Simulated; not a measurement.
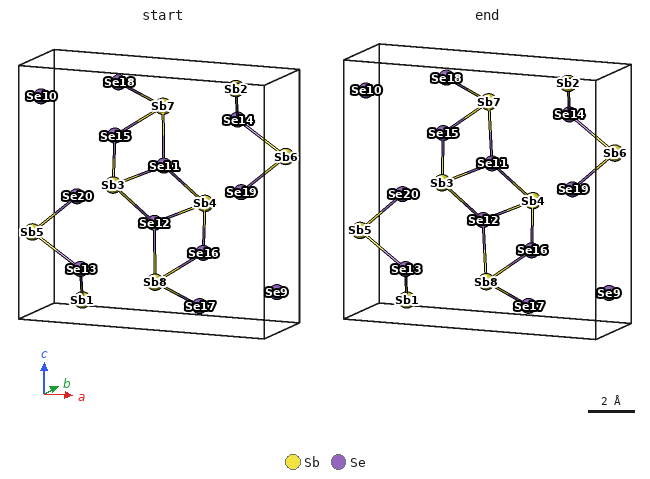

The structure of crystalline Sb2Se3 (built on the database structure type) before (left) and after (right) a relaxation, at one scale.

Style: ball-and-stick. Shown: the cell of the calculation, slightly off an axis.

The calculation used an electronic-structure code, DFT, r2SCAN+rVV10, plane waves, PAW. Set-up: plane-wave cutoff 500 eV; k-point mesh 2 × 6 × 2; occupations fermi dirac; smearing width 0.02 eV; no spin polarisation; cell and atoms relaxed; force threshold 0.005 eV/Å.

### Summarise the run.

The largest moves relative to the cell, 0.12 Å, are those of Sb5, Sb6, Sb7 and Sb8. Sb5 goes along +a. Largest moves by element: Sb 0.12 Å, Se 0.09 Å. Cell: a 11.698 → 12.023 Å (+2.8 %), b unchanged at 3.989 Å, c 11.338 → 11.587 Å (+2.2 %). Volume +5.0 %. Some distances before and after: Sb5–Se19 3.077 → 3.225 Å, Sb5–Se9 3.118 → 3.217 Å, Sb5–Se13 2.730 → 2.672 Å, Sb1–Se9 2.636 → 2.597 Å. Among the angles between lasting bonds that change: Se16–Sb8–Se18 157.4° → 161.9°, Se16–Sb8–Se17 82.6° → 86.5°, Sb6–Se10–Sb6 79.5° → 76.6°. The space group stays Pnma (No. 62). After 4 accepted moves (8 points after the start) the energy has fallen by 8.8 meV per atom. Largest force component: 0.27 eV/Å at the start, 0.0031 eV/Å at the end. Pressure: 0.45 GPa at the start and 0.00 GPa at the end. The line search rejected the trial steps at points 1, 3, 5 of the run, counted from 0. The SCF was repeated once at an unchanged geometry on a basis and grid sized afresh for the cell, which shifted the energy by 0.1 meV per atom at most.

The r2SCAN+rVV10 relaxation behind this (20 atoms in its input) took 1.7 min on one NVIDIA H100 GPU, with 4 threads of AMD EPYC 7R13 (Zen 3). The host was shared, and the program was a development build.
